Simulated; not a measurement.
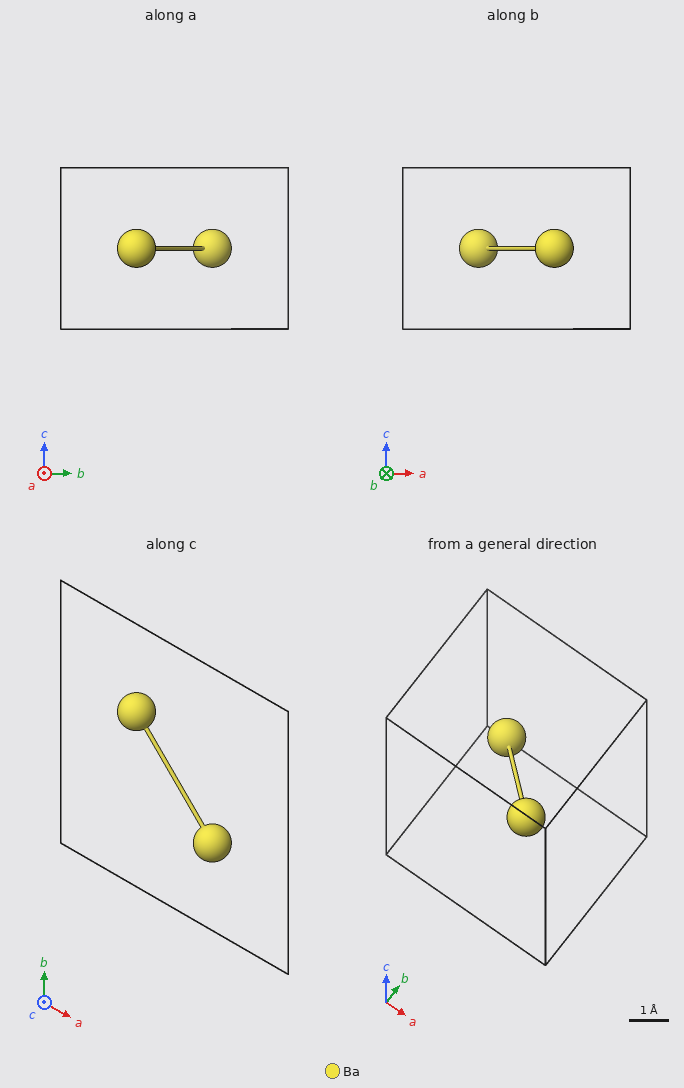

Shown here is a ball-and-stick view of the crystal, taken along the a axis, along the b axis, along the c axis and from a general direction. The conventional unit cell is drawn as a box.

Unit-cell dimensions: a = 6.777 Å, b = 6.777 Å, c = 4.166 Å, α = 90.00°, β = 90.00°, γ = 120.00°.

Contacts drawn as bonds: Ba–Ba up to 4.38 Å (cut-off distances).

> How many atoms does the box hold, once sharing is allowed for?

2 (barium), counting shared atoms by their share.

> Give the space group.

P6/mmm (No. 191), with Ba on 2d.

> Describe the connectivity.

The bonds build a three-dimensional framework.

The structure comes from a structure listed in the Materials Project. The cell was then strained or its atoms displaced on purpose. It was run through an electronic-structure code as a DFT input.

The PBEsol single point behind this (2 atoms in its input) took 6.1 s (wall time) on one thread (processor not recorded). The program was a development build.
